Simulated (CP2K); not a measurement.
## Energy of Zr along an even scaling of the cell

System: Zr (P6₃/mmc, 2 atoms in the cell).
Method: Kohn-Sham DFT of a periodic cell, PBE, GTH-PBE with UZH-TZVP basis, no spin polarisation (CP2K 2026.2).

The 6 runs differ only in the geometry, by an even scaling of the cell at fixed fractional positions. The structure derives from an entry of the Crystallography Open Database.

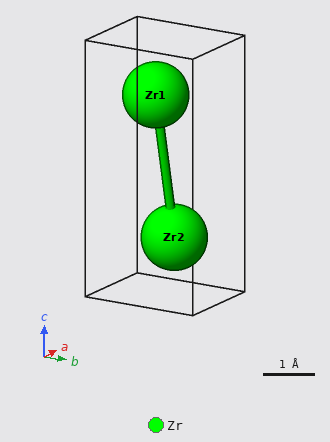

Figure 1. The structure of run 4 (ball-and-stick view of the cell of the calculation, seen at an oblique angle; atoms are numbered from 1 in the order of the input).

## Input of run 4
```
&GLOBAL
  PROJECT zr_eos
  RUN_TYPE ENERGY_FORCE
  PRINT_LEVEL LOW
&END GLOBAL
&FORCE_EVAL
  METHOD QS
  STRESS_TENSOR ANALYTICAL
  &DFT
    BASIS_SET_FILE_NAME BASIS_MOLOPT_UZH
    POTENTIAL_FILE_NAME POTENTIAL_UZH
    WFN_RESTART_FILE_NAME previous-RESTART.kp
    &MGRID
      CUTOFF 450
      REL_CUTOFF 60
      NGRIDS 4
    &END MGRID
    &QS
      METHOD GPW
      EPS_DEFAULT 1.0E-10
    &END QS
    &KPOINTS
      SCHEME MONKHORST-PACK 9 9 5
      GAMMA_CENTERED T
      SYMMETRY T
      SYMMETRY_BACKEND SPGLIB
    &END KPOINTS
    &SCF
      SCF_GUESS RESTART
      EPS_SCF 1.0E-6
      MAX_SCF 100
      ADDED_MOS 16
      CHOLESKY OFF
      EPS_EIGVAL 1.0E-7
      &DIAGONALIZATION ON
        ALGORITHM STANDARD
      &END DIAGONALIZATION
      &MIXING ON
        METHOD BROYDEN_MIXING
        ALPHA 0.4
        BETA 1.5
        NBUFFER 8
      &END MIXING
      &SMEAR ON
        METHOD FERMI_DIRAC
        ELECTRONIC_TEMPERATURE [K] 580.226
      &END SMEAR
    &END SCF
    &XC
      &XC_FUNCTIONAL PBE
      &END XC_FUNCTIONAL
    &END XC
    &PRINT
      &KPOINTS ON
      &END KPOINTS
      &MULLIKEN ON
      &END MULLIKEN
      &MO ON
        ENERGIES T
        OCCUPATION_NUMBERS T
        &EACH
          QS_SCF 0
        &END EACH
        ADD_LAST NUMERIC
      &END MO
    &END PRINT
  &END DFT
  &SUBSYS
    &CELL
      A 3.2534045973 0.0000000000 0.0000000000
      B -1.6267022986 2.8175310300 0.0000000000
      C 0.0000000000 0.0000000000 5.1810870861
      PERIODIC XYZ
    &END CELL
    &COORD
      SCALED
      Zr  0.6666666667 0.3333333333 0.7500000000
      Zr  0.3333333333 0.6666666667 0.2500000000
    &END COORD
    &KIND Zr
      BASIS_SET TZVP-MOLOPT-PBE-GTH-q12
      POTENTIAL GTH-PBE-q12
    &END KIND
    &PRINT
      &ATOMIC_COORDINATES ON
      &END ATOMIC_COORDINATES
      &CELL ON
      &END CELL
    &END PRINT
  &END SUBSYS
  &PRINT
    &FORCES ON
    &END FORCES
    &STRESS_TENSOR ON
    &END STRESS_TENSOR
  &END PRINT
&END FORCE_EVAL
```

Command:
```bash
OMP_NUM_THREADS=1 cp2k.psmp -i zr_eos.inp -o zr_eos.out
```

Run 3 differs from it as follows:
```diff
-      A 3.2534045973 0.0000000000 0.0000000000
-      B -1.6267022986 2.8175310300 0.0000000000
-      C 0.0000000000 0.0000000000 5.1810870861
+      A 3.2103080712 0.0000000000 0.0000000000
+      B -1.6051540356 2.7802083436 0.0000000000
+      C 0.0000000000 0.0000000000 5.1124553350
```

## Results, with one run withheld

| run | volume per atom (Å³) | free energy per atom, from the lowest run given (meV) | pressure (GPa) |
| --- | --- | --- | --- |
| 1 | 21.884 | 38.95 | 7.86 |
| 2 | 22.350 | 19.67 | 5.45 |
| 3 | 22.815 | ? | ? |
| 4 | 23.746 | 0.00 | −0.67 |
| 5 | 24.212 | 4.49 | −2.39 |
| 6 | 24.678 | 13.77 | −3.97 |

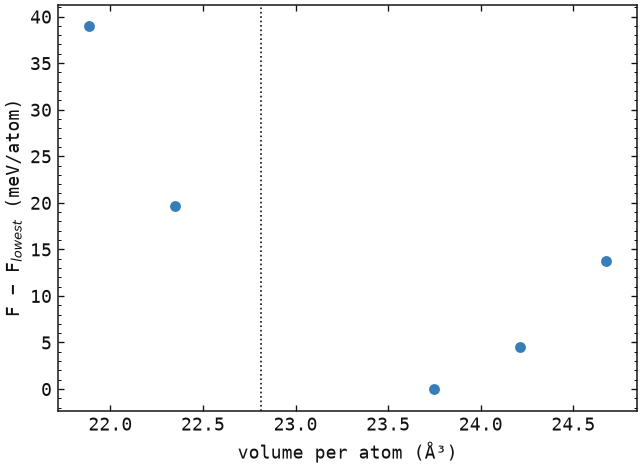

Figure 2. Free energy per atom of the runs given; the dotted line marks run 3.

Fit the runs given and predict run 3.

A cubic polynomial in V^(−2/3) (the Birch–Murnaghan form), fitted to the 5 runs given, misses them by under 0.01 meV per atom. With x = V^(−2/3) − 0.12247 Å⁻², it reads F = 0.38107 + 1754.5 x + 1.0389e+06 x² − 3.2159e+06 x³ (meV per atom). At run 3 it gives 7.13 meV per atom, and the run itself gives 7.11. The slope of the fit gives a pressure −dF/dV of 3.23 GPa there, and the run prints 3.23 GPa. The fit has its minimum at 23.575 Å³ per atom, where V d²F/dV² gives 93.6 GPa. Cell shape and fractional positions are held, so this is the stiffness under even scaling; the relaxed bulk modulus wasn't computed.

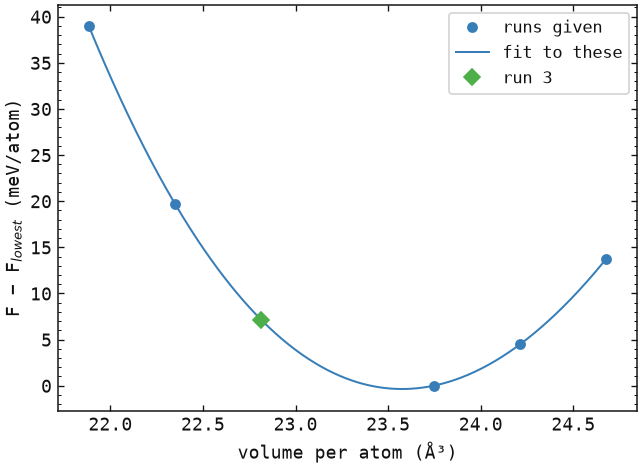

Figure 3. The fit and the withheld run.

## Some lines of the output (run 3)
```
[...]
 CELL| Volume [angstrom^3]:                                            45.630327
 CELL_REF| Volume [angstrom^3]:                                        45.630327
                        Smear method:                                FERMI_DIRAC
  Step     Update method      Time    Convergence         Total energy    Change
  Fermi energy:                                                 0.43046159104794
  Total energy:                                               -93.29538319355606
  Total energy (extrapolated to T->0):                        -93.29506487131269
 MO| E(Fermi):            0.430462 a.u.         11.713456 eV
```

Cost: 6 timed runs behind this (PBE single point; inputs of 2 atoms) needed 91 s to 1.8 min of wall time each (median 99 s), on one thread of Arm Neoverse V1. The hosts were shared with other jobs.
